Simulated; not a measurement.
Run report: Zr₁₁S₂₄, geometry relaxation (part 5 of 6)

Zr₁₁S₂₄ (defect cell, 35 atoms in the cell); DFT, PBE, plane waves, PAW, no spin polarisation; cutoff 420 eV, 2×2×2 k-mesh, Gaussian smearing of 0.01 eV. The structure derives from a Materials Project entry. Some settings of this run were made unusual or wrong on purpose.

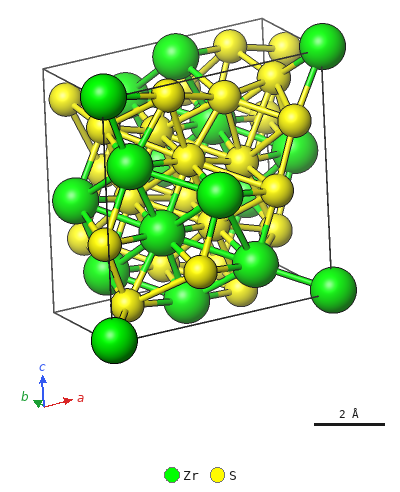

*The geometry at step 36 of the log (ball-and-stick view of the cell of the calculation, seen slightly off an axis).*

### Trajectory as extended XYZ, continued
```
35
Lattice="-5.1593 0.0000 -4.7305 2.5796 4.4681 -4.7305 2.5796 -4.4681 -4.7305" Properties=species:S:1:pos:R:3:forces:R:3 step=28 energy=-67564.37814
Zr    1.2352    2.2001   -9.5082   -0.0721  -0.0347  -0.0539
Zr   -2.7321    0.1197   -4.9102   -0.0024  -0.0171  -0.0463
Zr    1.3804   -2.1886   -4.7570   -0.0258   0.0136   0.0832
Zr   -0.0041   -0.2189   -9.4765   -0.0143  -0.0766  -0.0175
Zr    0.0295   -0.0695   -4.7150    0.0631  -0.0211  -0.0011
Zr    0.0474    0.1673   -0.2675   -0.0191  -0.0326   0.0121
Zr   -1.4040    2.1521   -9.4344    0.0160   0.1274  -0.0301
Zr   -1.1719    2.0719   -4.6254    0.0229  -0.0552   0.0274
Zr    2.6397   -0.0417   -9.4770   -0.0146  -0.0377   0.0159
Zr   -2.4941   -0.1258   -9.4985    0.0973  -0.0790   0.0271
Zr    1.3054    2.1649   -4.7073    0.1080  -0.0787   0.0171
S     0.0090   -1.5266   -6.3945   -0.0512   0.0201  -0.1058
S     2.5038    2.9831   -6.4446   -0.0526  -0.0093  -0.0433
S     1.0410   -3.5875   -6.5675    0.0596  -0.0459   0.0091
S    -2.7111   -1.5685   -6.3570    0.0126   0.0265   0.0261
S     1.3748    0.7092   -6.3946   -0.0058  -0.0160  -0.0170
S    -3.8810    2.1673   -5.2031   -0.0052  -0.1037   0.0732
S     1.2673    0.6422  -11.1207    0.0128   0.0318  -0.0089
S     0.0211    2.8862   -6.4179    0.0218   0.0068  -0.0152
S     2.6619   -1.5114   -6.5395   -0.0976   0.0934  -0.0020
S    -1.1910    0.7002  -11.1971    0.0317   0.0481   0.0524
S    -1.1966    0.6279   -6.4400    0.0277   0.1014   0.0966
S     0.2135   -1.6619  -11.1535    0.0916   0.1045   0.0862
S    -1.3431   -0.8356   -7.7758   -0.0005  -0.1262  -0.1665
S    -1.4439   -0.6700   -3.1744   -0.0445   0.0935   0.0237
S    -0.2925   -2.8086   -8.0073   -0.0353   0.0906  -0.0408
S     1.3212   -0.6507   -2.9476   -0.0967  -0.0191  -0.0254
S     0.0051    1.4097   -7.8624    0.0477   0.0811   0.0486
S     0.2210    1.2064   -2.7877   -0.0382  -0.0289  -0.0749
S    -2.5028   -2.9387   -7.8872    0.0566  -0.0450  -0.0003
S    -1.3218    3.7376   -7.9052    0.0581  -0.0059  -0.0649
S     1.3208   -0.7938   -7.8065   -0.0275  -0.0607  -0.0065
S     2.5804    1.5104   -7.8578   -0.0124   0.0045  -0.0096
S    -2.7441    1.2621   -7.6246   -0.0731   0.0174   0.1126
S     4.0728   -0.7363   -7.8904   -0.0388   0.0326   0.0187
35
Lattice="-5.1593 0.0000 -4.7305 2.5796 4.4681 -4.7305 2.5796 -4.4681 -4.7305" Properties=species:S:1:pos:R:3:forces:R:3 step=30 energy=-67564.39113
Zr    1.2302    2.2007   -9.5124    0.0001   0.0097   0.0032
Zr   -2.7381    0.1316   -4.9293   -0.0612   0.0681  -0.0801
Zr    1.3777   -2.1939   -4.7553    0.0326  -0.0241   0.0184
Zr    0.0021   -0.2158   -9.4782    0.0316   0.0651  -0.0008
Zr    0.0348   -0.0800   -4.7160   -0.0261  -0.0058   0.0252
Zr    0.0367    0.1624   -0.2693    0.0199   0.0229  -0.0342
Zr   -1.4037    2.1598   -9.4331   -0.0160   0.0105  -0.0178
Zr   -1.1540    2.0600   -4.6068    0.0466   0.0235  -0.0787
Zr    2.6423   -0.0478   -9.4718    0.0067   0.0189  -0.0249
Zr   -2.4877   -0.1316   -9.4959    0.0252  -0.0747   0.0215
Zr    1.3167    2.1539   -4.6992    0.0415  -0.0325   0.0280
S     0.0048   -1.5369   -6.4004   -0.0141   0.0270   0.0462
S     2.4924    2.9795   -6.4513    0.0083   0.0279   0.0163
S     1.0332   -3.5861   -6.5742    0.0122  -0.0341  -0.0062
S    -2.7119   -1.5693   -6.3599   -0.0028   0.0750  -0.0331
S     1.3800    0.7022   -6.3928   -0.0275  -0.0097  -0.0077
S    -3.8951    2.1721   -5.2068   -0.0738   0.0072  -0.0928
S     1.2783    0.6445  -11.1247    0.0372  -0.0175  -0.0282
S     0.0321    2.8847   -6.4126   -0.0172   0.0157   0.0877
S     2.6501   -1.5069   -6.5466    0.1416  -0.1108   0.1146
S    -1.1907    0.7037  -11.1924    0.0172   0.0028  -0.0142
S    -1.1775    0.6337   -6.4358    0.0184  -0.0430  -0.0806
S     0.2377   -1.6619  -11.1369   -0.0606  -0.0199  -0.0521
S    -1.3425   -0.8286   -7.7785   -0.0050   0.1063   0.0834
S    -1.4594   -0.6531   -3.1846   -0.0055   0.0400  -0.0304
S    -0.3155   -2.7841   -8.0344    0.0324   0.0093   0.0220
S     1.3148   -0.6593   -2.9509    0.0189  -0.0332   0.0743
S     0.0090    1.4248   -7.8585   -0.0095  -0.0299  -0.0182
S     0.2270    1.1934   -2.7787   -0.0141   0.0479   0.0119
S    -2.5079   -2.9488   -7.8838   -0.0704  -0.0549  -0.0211
S    -1.3140    3.7485   -7.9117   -0.0587  -0.0568   0.0285
S     1.3097   -0.7932   -7.8058   -0.0499  -0.0091  -0.0480
S     2.5738    1.5110   -7.8595    0.0407  -0.0265  -0.0077
S    -2.7425    1.2587   -7.6078    0.0025   0.0053   0.0711
S     4.0737   -0.7436   -7.8783   -0.0213  -0.0006   0.0243
35
Lattice="-5.1593 0.0000 -4.7305 2.5796 4.4681 -4.7305 2.5796 -4.4681 -4.7305" Properties=species:S:1:pos:R:3:forces:R:3 step=32 energy=-67564.39984
Zr    1.2260    2.2024   -9.5159    0.0041   0.0198  -0.0042
Zr   -2.7488    0.1525   -4.9505   -0.0277  -0.0017   0.0150
Zr    1.3740   -2.2012   -4.7545   -0.0252  -0.0013  -0.0039
Zr    0.0106   -0.2090   -9.4804    0.0116   0.0297  -0.0109
Zr    0.0347   -0.0867   -4.7129    0.0146   0.0056   0.0197
Zr    0.0290    0.1594   -0.2736    0.0137  -0.0102   0.0114
Zr   -1.4020    2.1625   -9.4360    0.0145  -0.0053  -0.0031
Zr   -1.1396    2.0578   -4.5979    0.0104   0.0314  -0.0176
Zr    2.6460   -0.0495   -9.4715    0.0043   0.0103   0.0196
Zr   -2.4816   -0.1425   -9.4928   -0.0037  -0.0304   0.0272
Zr    1.3276    2.1430   -4.6915   -0.0122   0.0065   0.0094
S     0.0030   -1.5408   -6.4001    0.0539  -0.0241   0.0463
S     2.4832    2.9768   -6.4557   -0.0138  -0.0061  -0.0262
S     1.0314   -3.5856   -6.5836   -0.0153  -0.0082   0.0275
S    -2.7072   -1.5608   -6.3636    0.0078  -0.0376   0.0297
S     1.3833    0.6934   -6.3888    0.0241  -0.0299  -0.0152
S    -3.9146    2.1805   -5.2018    0.0341   0.0581   0.0740
S     1.2888    0.6437  -11.1324    0.0050  -0.0134  -0.0290
S     0.0396    2.8856   -6.4052    0.0090  -0.0267  -0.0330
S     2.6528   -1.5152   -6.5467   -0.0635   0.0464  -0.0441
S    -1.1914    0.7034  -11.1903    0.0084  -0.0071  -0.0219
S    -1.1583    0.6439   -6.4325    0.0001  -0.0261  -0.0462
S     0.2377   -1.6681  -11.1267    0.0336   0.0165   0.0474
S    -1.3334   -0.8081   -7.7710   -0.0028   0.0643  -0.0302
S    -1.4806   -0.6396   -3.1986   -0.0436  -0.0071  -0.0169
S    -0.3264   -2.7652   -8.0493   -0.0502   0.0008  -0.0042
S     1.3112   -0.6731   -2.9531   -0.0061   0.0053  -0.0178
S     0.0134    1.4337   -7.8571    0.0068   0.0156   0.0127
S     0.2352    1.1841   -2.7700   -0.0154  -0.0338  -0.0448
S    -2.5155   -2.9590   -7.8804    0.0042  -0.0105  -0.0232
S    -1.3176    3.7481   -7.9177   -0.0080   0.0048   0.0226
S     1.3065   -0.7923   -7.8059    0.0365  -0.0126   0.0353
S     2.5692    1.5083   -7.8594    0.0033   0.0172   0.0100
S    -2.7408    1.2516   -7.5938    0.0284  -0.0520  -0.0137
S     4.0717   -0.7499   -7.8732   -0.0409   0.0120  -0.0018
35
Lattice="-5.1593 0.0000 -4.7305 2.5796 4.4681 -4.7305 2.5796 -4.4681 -4.7305" Properties=species:S:1:pos:R:3:forces:R:3 step=34 energy=-67564.40445
Zr    1.2231    2.2052   -9.5201    0.0194  -0.0277   0.0237
Zr   -2.7603    0.1737   -4.9743   -0.0181   0.0011  -0.0344
Zr    1.3699   -2.2088   -4.7545   -0.0180  -0.0098   0.0069
Zr    0.0203   -0.1993   -9.4830   -0.0005   0.0397   0.0079
Zr    0.0338   -0.0937   -4.7100    0.0149  -0.0129   0.0020
Zr    0.0215    0.1565   -0.2785    0.0123   0.0065   0.0052
Zr   -1.3998    2.1657   -9.4378    0.0068  -0.0339  -0.0081
Zr   -1.1257    2.0556   -4.5836    0.0120  -0.0112   0.0285
Zr    2.6498   -0.0513   -9.4697    0.0022  -0.0010   0.0112
Zr   -2.4760   -0.1529   -9.4905   -0.0228   0.0450   0.0036
Zr    1.3373    2.1329   -4.6825   -0.0230  -0.0135  -0.0082
S     0.0054   -1.5493   -6.4006    0.0015   0.0204   0.0078
S     2.4725    2.9736   -6.4612   -0.0279  -0.0141   0.0029
S     1.0261   -3.5866   -6.5930    0.0214   0.0066  -0.0128
S    -2.7011   -1.5593   -6.3656   -0.0101  -0.0344  -0.0217
S     1.3896    0.6848   -6.3844    0.0111  -0.0124   0.0087
S    -3.9319    2.1970   -5.1916   -0.0029   0.0266  -0.0203
S     1.3003    0.6416  -11.1418    0.0090  -0.0055   0.0209
S     0.0483    2.8837   -6.3994    0.0074   0.0009   0.0202
S     2.6475   -1.5194   -6.5515   -0.0299   0.0185  -0.0213
S    -1.1904    0.7016  -11.1895   -0.0280  -0.0030  -0.0078
S    -1.1377    0.6527   -6.4280    0.0456  -0.0118  -0.0144
S     0.2443   -1.6754  -11.1099    0.0089  -0.0141  -0.0035
S    -1.3228   -0.7841   -7.7654    0.0244  -0.0117  -0.0016
S    -1.5082   -0.6273   -3.2154   -0.0197  -0.0113   0.0031
S    -0.3458   -2.7449   -8.0682   -0.0069  -0.0516   0.0390
S     1.3078   -0.6886   -2.9573    0.0031   0.0058  -0.0095
S     0.0183    1.4463   -7.8540   -0.0102  -0.0018  -0.0171
S     0.2442    1.1689   -2.7596   -0.0031  -0.0150  -0.0084
S    -2.5213   -2.9683   -7.8781    0.0104   0.0311  -0.0076
S    -1.3225    3.7504   -7.9242   -0.0154   0.0287  -0.0180
S     1.3027   -0.7884   -7.8059    0.0227   0.0384   0.0452
S     2.5646    1.5085   -7.8586    0.0109  -0.0119  -0.0026
S    -2.7364    1.2410   -7.5803   -0.0152   0.0213  -0.0288
S     4.0695   -0.7583   -7.8663    0.0077   0.0179   0.0095
35
Lattice="-5.1593 0.0000 -4.7305 2.5796 4.4681 -4.7305 2.5796 -4.4681 -4.7305" Properties=species:S:1:pos:R:3:forces:R:3 step=36 energy=-67564.40863
Zr    1.2237    2.2049   -9.5199   -0.0064   0.0088  -0.0091
Zr   -2.7670    0.1880   -5.0063   -0.0301   0.0332  -0.0012
Zr    1.3690   -2.2103   -4.7542    0.0281  -0.0071  -0.0107
Zr    0.0233   -0.1943   -9.4840    0.0028   0.0046  -0.0037
Zr    0.0315   -0.1003   -4.7045    0.0089  -0.0058   0.0120
Zr    0.0203    0.1592   -0.2854    0.0077  -0.0069   0.0171
Zr   -1.4015    2.1677   -9.4401    0.0041   0.0061   0.0091
Zr   -1.1216    2.0504   -4.5662    0.0443   0.0239  -0.0154
Zr    2.6551   -0.0531   -9.4660    0.0065   0.0031   0.0048
Zr   -2.4772   -0.1510   -9.4869   -0.0174  -0.0683   0.0091
Zr    1.3373    2.1298   -4.6751   -0.0185  -0.0037   0.0137
S     0.0051   -1.5539   -6.4017   -0.0038  -0.0214  -0.0032
S     2.4589    2.9719   -6.4638   -0.0147  -0.0073  -0.0179
S     1.0258   -3.5862   -6.5993    0.0017   0.0038  -0.0089
S    -2.6971   -1.5728   -6.3669   -0.0010  -0.0050  -0.0042
S     1.3907    0.6839   -6.3796    0.0054   0.0206  -0.0049
S    -3.9369    2.2137   -5.1931   -0.0621   0.0089   0.0068
S     1.3074    0.6354  -11.1413   -0.0258  -0.0325  -0.0243
S     0.0469    2.8821   -6.3919    0.0069  -0.0141  -0.0119
S     2.6422   -1.5142   -6.5561    0.0378  -0.0155   0.0065
S    -1.1928    0.6987  -11.1895    0.0299  -0.0062  -0.0049
S    -1.1160    0.6512   -6.4266    0.0234   0.0089  -0.0027
S     0.2602   -1.6804  -11.1009    0.0093  -0.0129  -0.0114
S    -1.3154   -0.7803   -7.7643   -0.0144   0.0207  -0.0132
S    -1.5324   -0.6239   -3.2276   -0.0086  -0.0054  -0.0092
S    -0.3576   -2.7511   -8.0748    0.0113   0.0047   0.0209
S     1.3077   -0.6946   -2.9526   -0.0052   0.0160   0.0327
S     0.0148    1.4558   -7.8548    0.0066   0.0119   0.0111
S     0.2499    1.1597   -2.7499   -0.0153   0.0077   0.0049
S    -2.5221   -2.9698   -7.8786   -0.0088   0.0094   0.0024
S    -1.3243    3.7601   -7.9372   -0.0151   0.0188  -0.0061
S     1.2993   -0.7772   -7.8053   -0.0147  -0.0076   0.0039
S     2.5659    1.5074   -7.8571    0.0043  -0.0010   0.0101
S    -2.7329    1.2400   -7.5724    0.0110   0.0049   0.0037
S     4.0767   -0.7626   -7.8600    0.0116   0.0046  -0.0056
35
Lattice="-5.1593 0.0000 -4.7305 2.5796 4.4681 -4.7305 2.5796 -4.4681 -4.7305" Properties=species:S:1:pos:R:3:forces:R:3 step=38 energy=-67564.41180
Zr    1.2228    2.2039   -9.5218    0.0001   0.0169  -0.0114
Zr   -2.7757    0.2093   -5.0405    0.0135   0.0189  -0.0210
Zr    1.3680   -2.2145   -4.7541    0.0029   0.0100  -0.0260
Zr    0.0263   -0.1900   -9.4854    0.0031  -0.0177   0.0109
Zr    0.0296   -0.1083   -4.6985   -0.0110  -0.0149  -0.0094
Zr    0.0176    0.1593   -0.2912   -0.0098  -0.0148   0.0131
Zr   -1.4025    2.1702   -9.4414   -0.0012  -0.0072  -0.0108
Zr   -1.1121    2.0470   -4.5494    0.0074   0.0178  -0.0100
Zr    2.6606   -0.0551   -9.4636   -0.0090  -0.0039  -0.0072
Zr   -2.4789   -0.1541   -9.4829   -0.0230  -0.0059  -0.0252
Zr    1.3400    2.1244   -4.6659   -0.0023   0.0014   0.0115
S     0.0038   -1.5614   -6.4027   -0.0265   0.0031  -0.0079
S     2.4440    2.9691   -6.4674   -0.0030  -0.0051  -0.0201
S     1.0252   -3.5855   -6.6075   -0.0102  -0.0138   0.0067
S    -2.6930   -1.5798   -6.3677    0.0195  -0.0098   0.0383
S     1.3931    0.6822   -6.3743   -0.0026  -0.0036  -0.0008
S    -3.9486    2.2285   -5.1897   -0.0292   0.0053   0.0042
S     1.3127    0.6269  -11.1447   -0.0136   0.0005   0.0276
S     0.0488    2.8804   -6.3858    0.0042   0.0185   0.0071
S     2.6399   -1.5121   -6.5613    0.0272   0.0252   0.0051
S    -1.1931    0.6959  -11.1883   -0.0049  -0.0047   0.0121
S    -1.0917    0.6541   -6.4232    0.0214  -0.0102   0.0252
S     0.2748   -1.6879  -11.0903    0.0005  -0.0064  -0.0025
S    -1.3093   -0.7699   -7.7621    0.0248   0.0013   0.0255
S    -1.5603   -0.6185   -3.2444   -0.0057  -0.0073   0.0009
S    -0.3684   -2.7495   -8.0848    0.0315   0.0202  -0.0038
S     1.3055   -0.7021   -2.9464   -0.0334   0.0026   0.0076
S     0.0137    1.4660   -7.8551   -0.0041  -0.0186   0.0036
S     0.2558    1.1498   -2.7387    0.0070  -0.0087  -0.0181
S    -2.5243   -2.9715   -7.8776    0.0088   0.0094   0.0067
S    -1.3250    3.7705   -7.9503    0.0158  -0.0187  -0.0149
S     1.2956   -0.7676   -7.8046    0.0027  -0.0006  -0.0073
S     2.5657    1.5051   -7.8554    0.0017   0.0067  -0.0048
S    -2.7282    1.2365   -7.5628   -0.0029   0.0135  -0.0036
S     4.0844   -0.7672   -7.8541    0.0003   0.0006  -0.0011
35
Lattice="-5.1593 0.0000 -4.7305 2.5796 4.4681 -4.7305 2.5796 -4.4681 -4.7305" Properties=species:S:1:pos:R:3:forces:R:3 step=40 energy=-67564.41274
Zr    1.2229    2.2026   -9.5210   -0.0122   0.0024   0.0134
Zr   -2.7805    0.2229   -5.0625   -0.0065   0.0065  -0.0357
Zr    1.3681   -2.2165   -4.7558    0.0062  -0.0243   0.0299
Zr    0.0251   -0.1906   -9.4853    0.0059  -0.0201   0.0175
Zr    0.0280   -0.1141   -4.6952   -0.0094   0.0144   0.0119
Zr    0.0165    0.1578   -0.2916    0.0141  -0.0041  -0.0059
Zr   -1.4035    2.1701   -9.4432   -0.0071   0.0210   0.0594
Zr   -1.1060    2.0461   -4.5408   -0.0009  -0.0085  -0.0376
Zr    2.6630   -0.0567   -9.4625   -0.0026   0.0179   0.0171
Zr   -2.4826   -0.1540   -9.4820    0.0224  -0.0157   0.0669
Zr    1.3402    2.1226   -4.6615    0.0182  -0.0091   0.0060
S    -0.0002   -1.5661   -6.4039    0.0104  -0.0022   0.0001
S     2.4351    2.9680   -6.4708    0.0024   0.0133   0.0193
S     1.0256   -3.5862   -6.6105    0.0042  -0.0040  -0.0095
S    -2.6899   -1.5855   -6.3649   -0.0133   0.0322  -0.0372
S     1.3925    0.6810   -6.3720    0.0067   0.0167  -0.0066
S    -3.9568    2.2362   -5.1875    0.0153  -0.0086   0.0057
S     1.3121    0.6222  -11.1431    0.0033  -0.0065  -0.0345
S     0.0502    2.8811   -6.3825   -0.0052  -0.0143  -0.0270
S     2.6403   -1.5080   -6.5639    0.0032  -0.0198  -0.0240
S    -1.1950    0.6950  -11.1871    0.0110  -0.0097  -0.0240
S    -1.0768    0.6554   -6.4187   -0.0308   0.0075  -0.0206
S     0.2825   -1.6922  -11.0869    0.0148  -0.0008   0.0225
S    -1.3073   -0.7646   -7.7590   -0.0268   0.0206  -0.0334
S    -1.5766   -0.6157   -3.2546    0.0039   0.0034  -0.0024
S    -0.3688   -2.7483   -8.0910   -0.0150  -0.0081   0.0163
S     1.3020   -0.7071   -2.9415    0.0334  -0.0063   0.0171
S     0.0118    1.4677   -7.8549   -0.0182   0.0151  -0.0305
S     0.2585    1.1453   -2.7345   -0.0023   0.0004   0.0081
S    -2.5221   -2.9703   -7.8766   -0.0162   0.0067  -0.0170
S    -1.3184    3.7756   -7.9581   -0.0037  -0.0026   0.0057
S     1.2956   -0.7622   -7.8045   -0.0112   0.0107  -0.0081
S     2.5661    1.5043   -7.8549    0.0031  -0.0128   0.0040
S    -2.7256    1.2362   -7.5597    0.0051  -0.0105   0.0174
S     4.0908   -0.7681   -7.8519   -0.0020  -0.0009   0.0155
35
Lattice="-5.1593 0.0000 -4.7305 2.5796 4.4681 -4.7305 2.5796 -4.4681 -4.7305" Properties=species:S:1:pos:R:3:forces:R:3 step=42 energy=-67564.41283
Zr    1.2221    2.2031   -9.5205    0.0107  -0.0175  -0.0350
Zr   -2.7840    0.2307   -5.0762    0.0008  -0.0167   0.0114
Zr    1.3679   -2.2184   -4.7549   -0.0240   0.0165  -0.0317
Zr    0.0259   -0.1904   -9.4850   -0.0015   0.0146  -0.0393
Zr    0.0273   -0.1166   -4.6934    0.0061   0.0080  -0.0038
Zr    0.0157    0.1571   -0.2918    0.0067   0.0166  -0.0021
Zr   -1.4043    2.1718   -9.4416    0.0007  -0.0191  -0.0628
Zr   -1.1030    2.0448   -4.5377   -0.0052  -0.0147   0.0213
Zr    2.6642   -0.0572   -9.4613    0.0019   0.0026  -0.0216
Zr   -2.4828   -0.1548   -9.4785   -0.0330   0.0221  -0.0680
Zr    1.3414    2.1211   -4.6583   -0.0093  -0.0203  -0.0069
S    -0.0009   -1.5683   -6.4045    0.0161  -0.0006   0.0196
S     2.4307    2.9686   -6.4710    0.0005  -0.0064  -0.0154
S     1.0259   -3.5871   -6.6125   -0.0073   0.0138   0.0107
S    -2.6890   -1.5871   -6.3655    0.0097  -0.0167   0.0227
S     1.3932    0.6808   -6.3706    0.0093  -0.0137   0.0170
S    -3.9594    2.2404   -5.1864    0.0002   0.0045  -0.0045
S     1.3134    0.6204  -11.1445    0.0022   0.0160   0.0141
S     0.0515    2.8800   -6.3817    0.0082   0.0033   0.0101
S     2.6398   -1.5081   -6.5653   -0.0216   0.0025   0.0074
S    -1.1954    0.6943  -11.1865   -0.0014   0.0072   0.0142
S    -1.0702    0.6563   -6.4187    0.0085  -0.0133   0.0218
S     0.2880   -1.6938  -11.0840   -0.0002   0.0177  -0.0040
S    -1.3064   -0.7615   -7.7591    0.0164  -0.0259   0.0390
S    -1.5854   -0.6130   -3.2607   -0.0046   0.0101  -0.0013
S    -0.3709   -2.7479   -8.0946    0.0038  -0.0047   0.0107
S     1.3020   -0.7101   -2.9386   -0.0167  -0.0004  -0.0320
S     0.0099    1.4701   -7.8564    0.0135  -0.0089   0.0194
S     0.2601    1.1418   -2.7314   -0.0020   0.0030  -0.0051
S    -2.5227   -2.9708   -7.8768    0.0057  -0.0124   0.0284
S    -1.3162    3.7782   -7.9617    0.0066   0.0285   0.0194
S     1.2949   -0.7595   -7.8049    0.0104  -0.0090   0.0316
S     2.5652    1.5035   -7.8538    0.0002   0.0012  -0.0007
S    -2.7245    1.2356   -7.5562   -0.0093  -0.0008  -0.0011
S     4.0927   -0.7700   -7.8494   -0.0023   0.0128   0.0165
```

Cost: the run behind this (35 atoms in its input) took 2 min (wall time) on 4 threads of AMD EPYC 9R45 (Zen 5), with a peak memory of 1.4 GiB. The command was `dft run input.yaml --threads 4 --pin off --max-ram 10240MiB --backend cpu --events-out ev --progress --plain --runs-dir out`. The host was shared, so the time is rough. The program was a development build.
